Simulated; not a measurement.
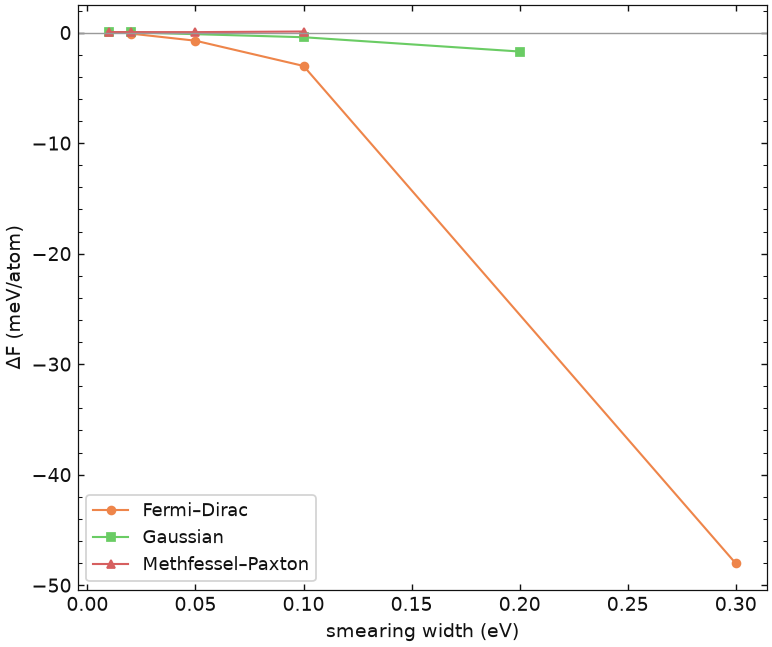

Free energy against smearing width for several smearing schemes.
System: TiO (P6_3/mmc, 4 atoms in the cell).
Method: DFT PBEsol, scalar-relativistic, plane waves, PAW; cutoff 420 eV, 18×18×8 k-mesh.
ΔF is counted from the tetrahedron result.

> How far does each scheme shift the free energy at its largest width?

Fermi–Dirac smearing: −48 meV/atom at 0.3 eV. Gaussian smearing: −1.7 meV/atom at 0.2 eV. Methfessel–Paxton smearing: within 1 meV/atom of zero at 0.1 eV. Plain smearing lowers the free energy by a term of second order in the width; Methfessel–Paxton and cold smearing are built to cancel that term.

Time and hardware: 13 timed runs behind this (PBEsol single point) needed 6.9 to 15 s of wall time each (median 7.6 s), on one thread of Arm Neoverse V2 or Intel Xeon Platinum 8259CL (Skylake/Cascade Lake). Shared hosts; development build.
